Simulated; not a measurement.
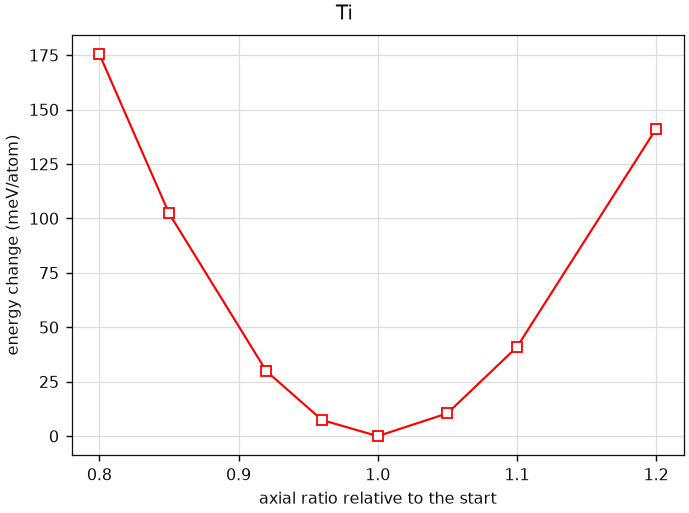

The picture above shows the energy change against relative axial ratio for Ti, space group P6_3/mmc (No. 194).

Starting cell:
```
CELL_PARAMETERS angstrom
2.93580 0.00000 0.00000
-1.46790 2.54247 0.00000
0.00000 0.00000 4.63619
ATOMIC_POSITIONS crystal
Ti 0.33333 0.66667 0.25000
Ti 0.66667 0.33333 0.75000
```

Computed with an electronic-structure code: deformation of a crystal at fixed volume, lengths along the axis scaled against those across it, fractional coordinates fixed, by plane-wave density functional theory with PAW datasets, free energies less that of the undisturbed cell, pressure positive in compression; scalar-relativistic. Level: r2SCAN, no spin polarisation.

```json
{"setting": "wave cutoff", "value": "500 eV"}
{"setting": "k mesh", "value": "24×24×14"}
{"setting": "occupations", "value": "Gaussian"}
{"setting": "smearing width", "value": "0.15 eV"}
{"setting": "k shift", "value": "(0, 0, 0) (mesh steps)"}
{"setting": "start", "value": "relaxed"}
{"setting": "path", "value": "axial"}
{"setting": "axis direction", "value": "(0, 0, 1) (Cartesian unit vector)"}
```

From this curve and the settings, what does the calculation give for the pressure at the same points?

The pressure goes from 0.847 GPa at relative axial ratio 0.80 to 0.104 GPa at 1.20, not monotonically, with a low of 0.036 GPa at 1.00.

| axial ratio relative to the start | pressure (GPa) |
| --- | --- |
| 0.80 | 0.847 |
| 0.85 | 0.470 |
| 0.92 | 0.143 |
| 0.96 | 0.043 |
| 1.00 | 0.036 |
| 1.05 | 0.098 |
| 1.10 | 0.085 |
| 1.20 | 0.104 |

Note: the atomic fractions, and in a volume scan the shape, are frozen while scaling, which makes layered, chain and framework solids too stiff.

Timing: 8 of the runs behind this (r2SCAN single point; inputs of 2 atoms) took 40 to 52 s of wall time each (median 44 s), on one thread of Intel Xeon at 2.5 GHz (Skylake/Cascade Lake). Launch command: `dft run input.yaml --threads 1 --pin off --max-ram 2560MiB --backend cpu --events-out ev --progress --plain --runs-dir out`. The hosts were shared with other jobs. The program was a development build.
